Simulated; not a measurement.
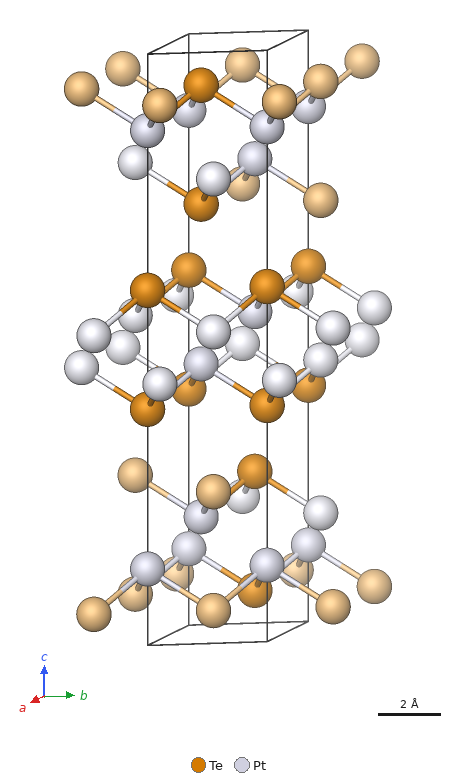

**Figure 1.** The structure as given in the input (ball-and-stick view of the cell 3 times as large as that of the calculation, set on its symmetry axes, seen slightly off an axis; neighbours outside the cell are drawn fainter).

## Band-structure calculation of PtTe

System: PtTe (R-3m, 4 atoms in the cell).
Method: DFT PBE+D3(BJ), scalar-relativistic, plane waves, PAW, no spin polarisation.

The structure derives from an entry of the Crystallography Open Database.

What the program printed
```
basis.fft_grid_basis auto: the FFT boxes are laid along the combinations [[1, -1, 0], [0, 1, 0], [0, -1, 1]] of the cell's own vectors, 3.972, 6.938 and 3.972 Å long. The dense box has 27×48×27 points. Along the cell's own vectors, as sized, it would have 48×48×48, 3.16 times as many. Of the 12 symmetry operations that the crystal satisfies within crystal.symmetry.tolerance (time reversal apart; of a slab, those that keep its plane) the dense box along the cell's own vectors carries 12, and the one as laid loses 8 of those. basis.fft_grid_basis: typed keeps the cell's own vectors: state it where this run's energies or levels are differenced outside the engine with another run's, or held beside a run that keeps those vectors. Those combinations have planes normal to reciprocal vector 3, as the cell's own vectors have. Each planar average written beside output.write_density, output.write_potential has a row for each plane of the box: 27. The volumetric files lie along those combinations, not along the cell's own vectors: a cube or XSF file states them, and fields.json those of NumPy files.
scf.n_extra_bands = 10 over 34 filled bands (N_el = 68.0): the run solves 44 bands
Engine: dft, x86_64-unknown-linux-gnu
Pseudopotentials: kind: paw
Pseudopotential: Te, paw, valence charge 16, recommended cutoff 420 eV (normal), Te.paw
Pseudopotential: Pt, paw, valence charge 18, recommended cutoff 420 eV (normal), Pt.paw
Functional definition: PBE
  parameter kappa = 0.804
  parameter beta = 0.06672455060314922
  exchange = pbe_x(kappa = kappa, mu = beta*pi^2/3)
  correlation = pbe_c(beta = beta)
Crystal: 4 atoms, lattice volume = 89.450 Å³
Basis set: ecut = 420 eV, 1767 PW (Γ), FFT grids on a1−a2, a2, −a2+a3, exchange–correlation on 54×96×54 points (8 copies of the dense FFT grid, shifted against one another)
Bands: 44, of which v1, the nominal top of the filled ones, is band 34 counted from 1 (33 counted from 0)
Symmetry: 12 space group operations
Space group: R-3m (ITA 166), of the structure as read, at distance tolerance 4.5e-5 Å
k-points: 189 of 1728
Non-local potential: Te, projectors of the file, l = 0: 2, l = 1: 2, l = 2: 2, l = 3: 2
Non-local potential: Pt, projectors of the file, l = 0: 3, l = 1: 2, l = 2: 2, l = 3: 1
PAW form: soft (Blöchl's): semilocal exchange-correlation on the pseudo side does not see the compensation charge
PAW one-centre angular grid: Te, 590 points (default); XC on 64 Gauss nodes
PAW one-centre angular grid: Pt, 590 points (default); XC on 64 Gauss nodes
Initial density: superposition of atomic densities (neutral atoms: chi_scale 0, normalization atom), corrected by the library's trained network
Initial wavefunctions: pseudopotential atomic-orbital guess
Functional: x = pbe(κ = 0.804, μ = 0.2195149727645171), c = pbe(β = 0.06672455060314922)
SCF iter   1: F=—  HF=-39009.581333 eV  |F-HF|=—  |Δ(HF+E_count)|=         —  Δρ=4.22e-3  dr2=1.58e-2  ethr=1.77e-3  ⟨swp⟩=6.6  Hψ=34302  notcnv=0  defer=252
preconditioner: auto → LDOS  [metal: Δε(μ)=0.003 eV  Ē_g=10.218 eV  σ=0.100 eV  W_gap=0.02  n_scr=28 (ndim 8)  ℏωp=22.2 eV  f_vac=0.015  D(μ)=1.75/eV (n_scr^D=8)  β→1.0]
SCF iter   2: F=—  HF=-39009.582113 eV  |F-HF|=—  |Δ(HF+E_count)|=   7.80e-4  Δρ=2.32e-3  dr2=6.28e-3  ethr=2.32e-5  ⟨swp⟩=2.0  Hψ=15732  notcnv=0  defer=461
SCF iter   3: F=—  HF=-39009.580453 eV  |F-HF|=—  |Δ(HF+E_count)|=   1.66e-3  Δρ=5.50e-4  dr2=3.75e-4  ethr=9.23e-6  ⟨swp⟩=2.0  Hψ=12530  notcnv=0  defer=461
SCF iter   4: F=—  HF=-39009.580378 eV  |F-HF|=—  |Δ(HF+E_count)|=   7.51e-5  Δρ=1.25e-4  dr2=1.43e-5  ethr=5.51e-7  ⟨swp⟩=2.0  Hψ=12487  notcnv=0  defer=461
SCF iter   5: F=—  HF=-39009.580381 eV  |F-HF|=—  |Δ(HF+E_count)|=   3.42e-6  Δρ=3.96e-5  dr2=1.36e-6  ethr=2.10e-8  ⟨swp⟩=2.0  Hψ=10452  notcnv=0  defer=461
SCF iter   6: F=-39009.580381 eV  HF=-39009.580381 eV  |F-HF|=6.89e-9  |Δ(HF+E_count)|=   1.26e-7  Δρ=8.40e-6  dr2=4.79e-8  ethr=1.47e-10  ⟨swp⟩=13.2  Hψ=67968  notcnv=0
SCF 1 converged in 6 iterations: F = -39009.580381 eV  dr2 = 4.79e-8
  greatest PAW one-centre occupation: 1.000 electrons in one spin orbital (limit 2), on the Pt atom at site 3 (counted from 0), in its partial waves of l = 0
```

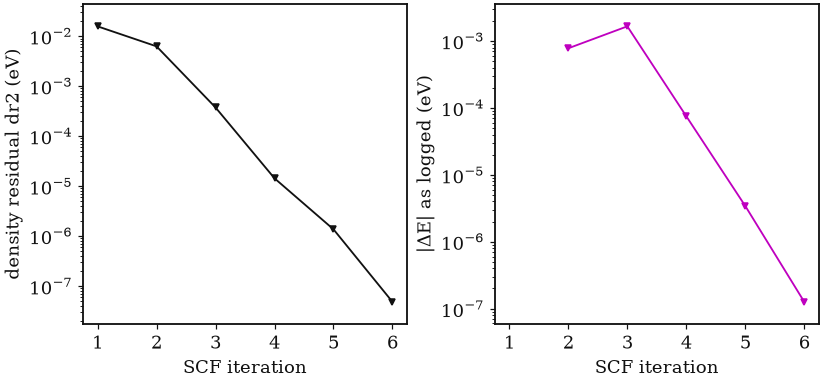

**Figure 2.** Convergence of the self-consistent field: density residual dr2 and size of the energy change against the SCF iteration. The residual falls at every step.

```
NSCF: frozen V_eff on 101 k-points
NSCF: frozen V_eff on 580 k-points
SCF converged after 6 iterations
Free energy (F): -39009.580381 eV
Harris-Foulkes:  -39009.580381 eV  (|F-HF|=6.89e-9)
Internal energy: -39009.571543 eV  (E = F + TS)
E sigma→0 (E₀):  -39009.575962 eV
Entropy (-TS):   -0.008838 eV (-2.210 meV/atom)
Fermi energy:    14.814017 eV
--- Per-component energies (eV) ---
  E_band       = -906.843076
  E_kinetic    = 1641.362439
  E_local      = -6723.789345  (includes V_loc(G=0)·N_el)
  E_nonlocal   = -221.433562
  E_hartree    = 3276.661078
  E_xc         = -774.169206
  E_vxc        = -816.743618  (∫ρ·V_xc dr)
  E_paw        = -28234.159201  (= ΣΔE_a)
  E_vpaw       = -1339.562386  (= ΣTr[D̂ρ^β])
  E_aug_tail   = 0.000020  (compensation charges beyond the density's cutoff)
  E_ewald      = -7971.683774
  E_disp       = -2.359991  (pairwise vdW)
  E_smearing   = -0.008838  (= −TS)
  E_closure    = -0.000000  (closes the sum)
  Σ components = -39009.580381   (vs F -39009.580381, Δ=0.00e0)
--- Forces (eV/Å), atoms counted from 1 ---
  atom   1  Te    -0.00000000     0.00000000     0.00000675
  atom   2  Te     0.00000000    -0.00000000    -0.00000675
  atom   3  Pt     0.00000000    -0.00000000    -0.00008853
  atom   4  Pt     0.00000000     0.00000000     0.00008853
  max |Σ_I F_I| component: 2.89e-19 eV/Å
--- Stress (GPa, compression-positive) ---
        0.002545       0.000000       0.000000
        0.000000       0.002545       0.000000
       -0.000000       0.000000      -0.002019
  P = ⅓ Tr σ = 0.0010 GPa (0.010 kbar)
--- Band table (eV; the first three rows and the last of 189) ---
  k-point 0: bands = ["-83.5392", "-83.5176", "-37.8900", "-37.8900", "-37.7589", "-37.7589", "-37.7206", "-37.6203", "-22.5522", "-22.5522", "-22.5455", "-22.5455", "-22.5279", "-22.5279", "-22.5247", "-22.5247", "-22.5207", "-22.5206", "1.4366", "3.1798", "7.9518", "9.3988", "9.3988", "10.0967", "10.0967", "10.5482", "11.8202", "11.8202", "12.9004", "12.9004", "13.1110", "15.3525", "15.3525", "15.7122", "16.1181", "17.6799", "17.6799", "19.5499", "21.0417", "21.1833", "21.1833", "22.7784", "22.8574", "22.8574"]
  k-point 1: bands = ["-83.5388", "-83.5179", "-37.8911", "-37.8900", "-37.7682", "-37.7579", "-37.7116", "-37.6204", "-22.5521", "-22.5520", "-22.5456", "-22.5452", "-22.5281", "-22.5280", "-22.5249", "-22.5245", "-22.5206", "-22.5202", "1.5086", "3.2011", "8.0325", "9.4126", "9.4457", "9.9916", "10.1876", "10.5764", "11.5911", "11.7040", "12.8945", "12.9192", "13.1602", "14.5756", "15.3234", "16.0598", "16.6280", "17.0847", "17.4751", "19.8267", "20.7403", "21.1756", "21.3834", "22.1431", "23.0730", "23.4479"]
  k-point 2: bands = ["-83.5379", "-83.5189", "-37.8940", "-37.8900", "-37.7852", "-37.7554", "-37.6952", "-37.6209", "-22.5521", "-22.5516", "-22.5459", "-22.5445", "-22.5288", "-22.5283", "-22.5253", "-22.5238", "-22.5201", "-22.5195", "1.7154", "3.2649", "8.2355", "9.4579", "9.4646", "9.8024", "10.4431", "10.5898", "11.3290", "11.4392", "12.8366", "12.8938", "13.1484", "13.7533", "15.2577", "15.5275", "16.3417", "16.9785", "17.5581", "19.9900", "20.5367", "21.0574", "21.8676", "22.2434", "22.8940", "23.6614"]
  k-point 188: bands = ["-83.5392", "-83.5176", "-37.8900", "-37.8900", "-37.7589", "-37.7589", "-37.7206", "-37.6203", "-22.5523", "-22.5523", "-22.5454", "-22.5454", "-22.5283", "-22.5283", "-22.5243", "-22.5243", "-22.5229", "-22.5184", "1.9546", "2.3266", "9.3653", "9.4357", "9.4357", "10.0147", "10.0147", "10.1426", "11.8356", "11.8356", "12.9229", "12.9229", "13.1630", "13.1853", "16.0663", "16.0663", "16.5803", "16.5803", "18.4188", "19.4110", "19.4738", "21.6474", "21.6474", "23.2189", "23.2189", "24.0823"]
--- Löwdin populations: 4 sites ---
  site symbol       q [e]
     0     Te     15.8918
     1     Te     15.8918
     2     Pt     17.8983
     3     Pt     17.8983
  spilling = 0.006172 (of n_electrons = 68.000000)
--- Bader charges: 4 sites ---
  site symbol  charge [e]  shift [e]
     0     Te      0.3905     0.0012
     1     Te      0.3905     0.0012
     2     Pt     -0.3905     0.0012
     3     Pt     -0.3905     0.0012
  estimated error of the sums over rays = 4.2e-4 e
```

File bader_charges.tsv
```
# site	symbol	x_ang	y_ang	z_ang	partial_charge_e	electrons	volume_ang3	relative_density_drop	shared_charge_e	partial_wave_shift_e
# quadrature_error_electrons = 4.2e-4
0	Te	0.0000	0.0000	11.7966	0.39051	51.60949	24.89	-	0.39051	0.00123
1	Te	0.0000	0.0000	7.8474	0.39051	51.60949	24.89	-	0.39051	0.00123
2	Pt	0.0000	0.0000	17.1043	-0.39051	78.39051	19.83	-	-0.39051	0.00123
3	Pt	0.0000	0.0000	2.5397	-0.39050	78.39050	19.83	-	-0.39050	0.00123
```

File populations.tsv
```
# site	symbol	l	j	q
# orbitals = lowdin
# n_electrons = 68.000000
# spilling = 0.006172
0	Te	0_5S	-	1.870287
0	Te	1_5P	-	4.022735
0	Te	2_4D	-	9.998818
1	Te	0_5S	-	1.870287
1	Te	1_5P	-	4.022735
1	Te	2_4D	-	9.998818
2	Pt	0_5S	-	1.983284
2	Pt	0_6S	-	0.906729
2	Pt	1_5P	-	5.995324
2	Pt	2_5D	-	9.012959
3	Pt	0_5S	-	1.983284
3	Pt	0_6S	-	0.906729
3	Pt	1_5P	-	5.995324
3	Pt	2_5D	-	9.012959
```

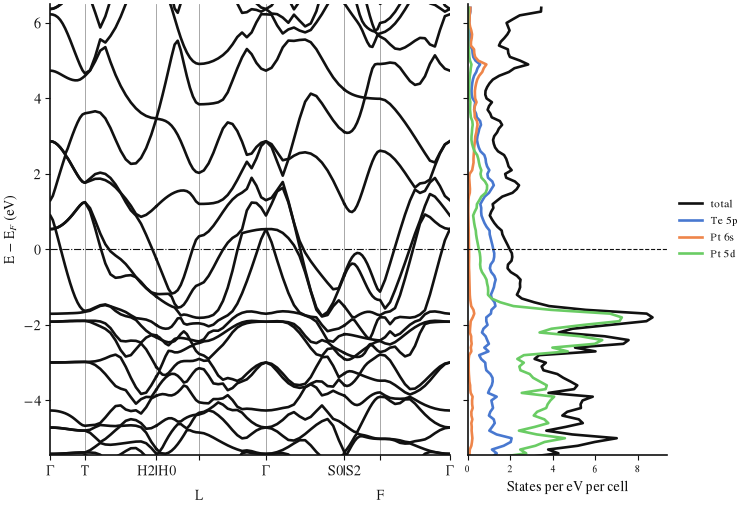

**Figure 3.** Band structure along Γ–T–H2|H0–L–Γ–S0|S2–F–Γ and density of states (projected on Löwdin-orthogonalised atomic shells), with energies from the Fermi level. Bands cross the Fermi level: a metal at this level of theory.

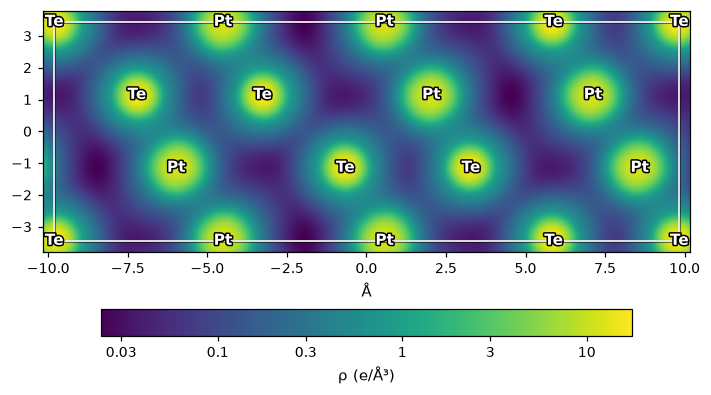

**Figure 4.** Valence charge density (pseudo) on the (110) plane of the conventional cell. The section cuts through Te and Pt sites. Te–Pt (2.61 Å): the density is about 0.54 e/Å³ at the midpoint. Away from the nuclei the density in this plane falls to 0.02 e/Å³ at its lowest. In a PAW calculation such maps are meaningful between the atoms, not at the nuclei.

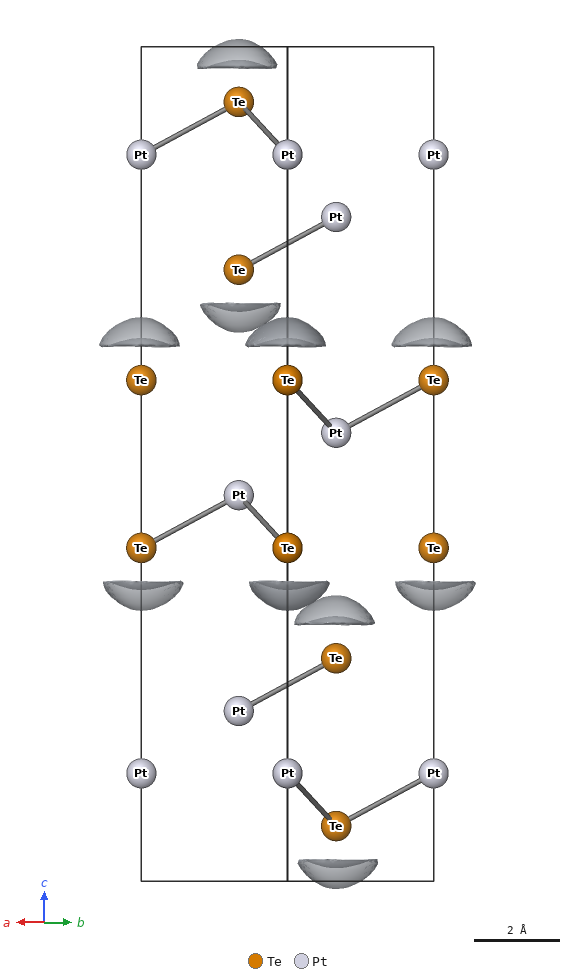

**Figure 5.** Isosurface of the ELF at 0.6 (grey), seen along [110]. Core shells and regions of very low density are left out. Sticks mark near contacts. The outline is the cell set on symmetry axes. Along the contacts the grid gives the following. Te–Pt (2.61 Å): the ELF is about 0.50 at the midpoint.

This output came from the following input.

Input
```yaml
crystal:
  lattice:
    - [1.9858203279, 1.1465139009, 6.5480037366]
    - [-1.9858203279, 1.1465139009, 6.5480037366]
    - [0.0, -2.2930278018, 6.5480037366]
  atoms:
    - { symbol: Te, position: [0.6005213527, 0.6005213527, 0.6005213527] }
    - { symbol: Te, position: [0.3994786473, 0.3994786473, 0.3994786473] }
    - { symbol: Pt, position: [0.8707139632, 0.8707139632, 0.8707139632] }
    - { symbol: Pt, position: [0.1292860368, 0.1292860368, 0.1292860368] }
basis:
  ecutwfc: 420
kpoints:
  mp_grid: { grid: [12, 12, 12] }
  band_path:
    path:
      - [[0.0, 0.0, 0.0], [0.5, 0.5, 0.5], [0.81289481, 0.18710519, 0.5]]
      - [[0.5, -0.18710519, 0.18710519], [0.5, 0.0, 0.0], [0.0, 0.0, 0.0], [0.3435526, -0.3435526, 0.0]]
      - [[0.6564474, 0.0, 0.3435526], [0.5, 0.0, 0.5], [0.0, 0.0, 0.0]]
    npoints: 14
hamiltonian:
  xc: pbe
  dispersion: d3bj
scf:
  occupations: { method: gaussian, width: 0.1 }
  n_extra_bands: 10
output:
  forces: true
  stress: true
  eigenvalues: true
  populations: true
  dos: { projected: true, de: 0.02, nscf_kmesh: { grid: [18, 18, 18] } }
  bader: true
  write_density: true
  write_potential: true
  elf: true
  volumetric_format: npy
```

Command:
```bash
dft run input.yaml --threads 1 --pin off --max-ram 2560MiB --backend cpu --events-out ev --progress --plain --runs-dir out
```

Results in brief

| quantity | value |
| --- | --- |
| outcome | converged |
| space group (tolerance 0.01 Å) | R-3m (166) |
| electrons treated | 68 |
| free energy | −39009.5804 eV |
| Fermi energy | 14.814 eV |
| gap on the k-point mesh | none (metallic) |
| pressure | 0.00 GPa |
| largest force (length of the vector) | under 0.001 eV/Å |
| hardware | 1 thread of an x86-64 CPU, shared host |
| wall time | 2.7 min |
| peak memory | 1.5 GiB |

Remarks

Spin–orbit coupling is left out, which matters for Pt.
